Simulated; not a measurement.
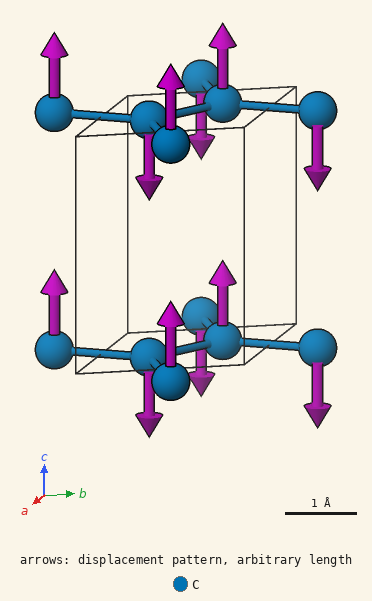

The lowest optical mode of crystalline C at 0.98 times its rest volume, space group P6/mmm (No. 191), at the zone centre. The purple arrows give the relative displacements of the atoms. The picture is a ball-and-stick view of the cell of the calculation, seen slightly off an axis.

Theory: DFT PBE+D3(BJ), scalar-relativistic, plane waves, PAW. (plane-wave cutoff 420 eV; k-point mesh 18 × 18 × 12; occupations fermi dirac; smearing width 0.15 eV; no spin polarisation)

The frequencies depend somewhat on the k-mesh and the smearing.

**Is the structure stable against all modes at this point?**

Yes: this softest mode has a real frequency, and so have all others here. That speaks for this wave vector alone: the rest of the zone isn't judged here. This is the B₁g mode at 108.1 meV, the lowest optical level, silent by symmetry (neither infrared- nor Raman-active). All motion is along c; atoms of one kind move against one another, with no net shift of their sublattice; the C–C bond lengths don't change to first order, so for these it is a bending, tilting or sliding motion.

The PBE+D3(BJ) phonon run behind this took 10 s (wall time) on one thread of Intel Xeon 6975P-C (Granite Rapids), with a peak memory of 0.6 GiB. Launch command: `dft run input.yaml --threads 1 --pin off --max-ram 3072MiB --backend cpu --events-out ev --progress --plain --runs-dir out`. The host was shared with other jobs. The program was a development build.
